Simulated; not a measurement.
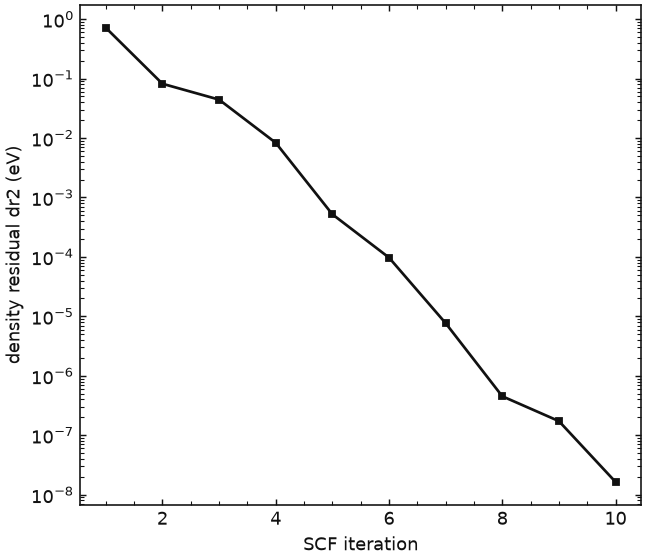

The plot shows the SCF iterations of a calculation: density residual dr2. The starting density is a sum of atomic densities corrected by a trained network.

System: Te2Mo (Pm, 6 atoms in the cell).
Method: DFT r2SCAN, scalar-relativistic, plane waves, PAW; cutoff 500 eV, 6×10×1 k-mesh, Gaussian smearing of 0.1 eV.

> How did this run end?

Converged, in 10 iterations. The residual falls at every step.

> What is the residual at the start and at the end?

It starts near 0.7 and ends near 2 × 10⁻⁸ eV.

Timing: the r2SCAN single point behind this needed 3.8 min (wall time) on one thread of Intel Xeon Platinum 8488C (Sapphire Rapids). Shared host; development build.
